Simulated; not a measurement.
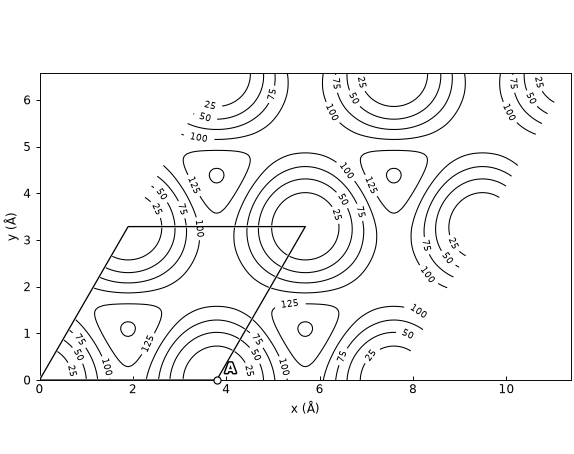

GaP (R-3m, No. 166; 12 atoms in the cell). 
- Gamma surface: rigid slide across a plane, one fault a cell; the plane is (0 0 1) of the conventional cell, and the faces at the cut hold P and P.
- Places are given modulo a cell vector. The map is drawn in real space over the plane of the slide.
- Nothing is relaxed (rigid halves, spacing across the cut fixed).
- The scan uses a 12 × 12 grid; 31 points were computed and 113 follow by symmetry.
- All energies are given in meV/Å² relative to the lowest grid point.
- The band gap closes in part of the range.
- Level of theory: DFT LDA, scalar-relativistic, plane waves, PAW. Settings: cutoff 420 eV, k-mesh 8×8×2 in the order of the run's cell vectors, gaussian smearing 0.05 eV, no spin polarisation.

The picture shows contour lines labelled in meV/Å², the outline of one cell of the 2 × 2 shown, the point A. Between grid points the surface is interpolated.

Question: What is the easiest way out of the well at A, and how high is the barrier?

Answer: The easiest path leads from the well at (0/12, 0/12) of the cell vectors to its copy one period on. Its highest point lies about 115 meV/Å² above the bottom of the first well on the interpolated surface, at about (0.90, 0.55) of the cell vectors. The start is the relaxed structure and all else is held, so a fully relaxed path at this level can only be lower.

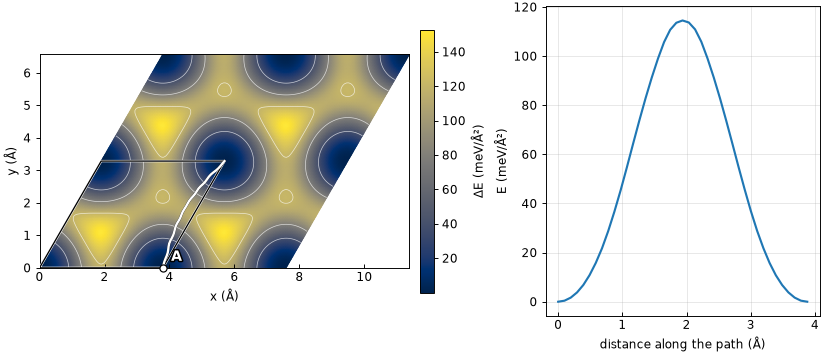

The picture shows a smooth colour map with a few white contour lines, a line along the lowest path, the outline of one cell of the 2 × 2 shown, the energy along the path at the right. Between grid points the surface is interpolated.

PAW datasets: the set soft_1.

Run time: the run behind this (12 atoms in its input) took 9.1 min (wall time) on 2 threads of Intel Xeon 6975P-C (Granite Rapids). Command: `dft run input.yaml --threads 2 --pin off --max-ram 4096MiB --backend cpu --events-out ev --progress --plain --runs-dir out`. The host was shared with other jobs. The program was a development build.
